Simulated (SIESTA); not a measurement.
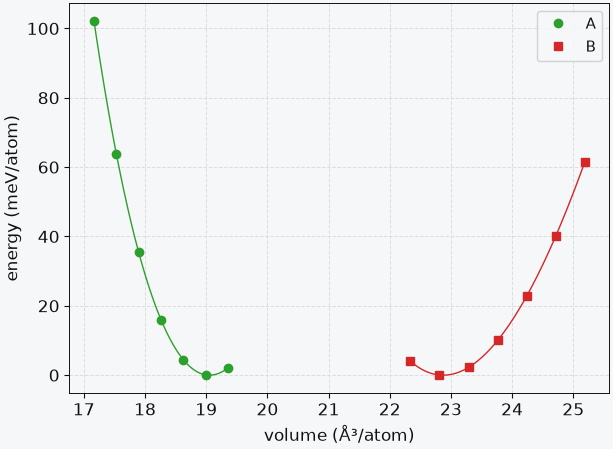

The figure compares two calculations of the energy against volume, each curve from its own zero. The first is for PtS₂, space group P-3m1 (No. 164).

The cell holds 3 atoms.

How it was computed, with SIESTA 5.4.2: DFT in numerical atomic orbitals with pseudopotentials, no spin polarisation; energies at scaled volumes of the given cell, shape and fractions fixed, counted from the fit's minimum, third-order Birch-Murnaghan fit. Level: LDA.

- k mesh: 9×9×5
- occupations: Fermi–Dirac
- smearing width: 0.05 eV
- potentials: PseudoDojo 0.4 standard, converted to PSML, two zetas on semicore shells
- program settings: basis DZP, mesh cutoff 800 Ry

In the second, Pt is replaced by Zr on all its sites, which gives ZrS₂ in the same structure.

Q: Which of A and B is the second calculation, and what did the change do?

A: B. The equilibrium volume rises from 19.05 to 22.87 Å³/atom (+20 %) and the bulk modulus falls from 144 to 99 GPa (−31 %).

For PtS₂, limits of the calculation: mulliken charges of long orbitals; short basis over semicore shells; spin-orbit coupling left out, heavy elements; the atomic fractions, and in a volume scan the shape, are frozen while scaling, which makes layered, chain and framework solids too stiff.

For ZrS₂, limits of the calculation: mulliken charges of long orbitals; the atomic fractions, and in a volume scan the shape, are frozen while scaling, which makes layered, chain and framework solids too stiff.

V0 and the bulk modulus come from third-order Birch–Murnaghan fits.

Of two timed runs behind this (LDA equation of state; inputs of 3 atoms), the shorter took 4.3 min of wall time and the longer 4.9 min, on one thread of Arm Neoverse V1 or Arm Neoverse V2. The hosts were shared with other jobs.
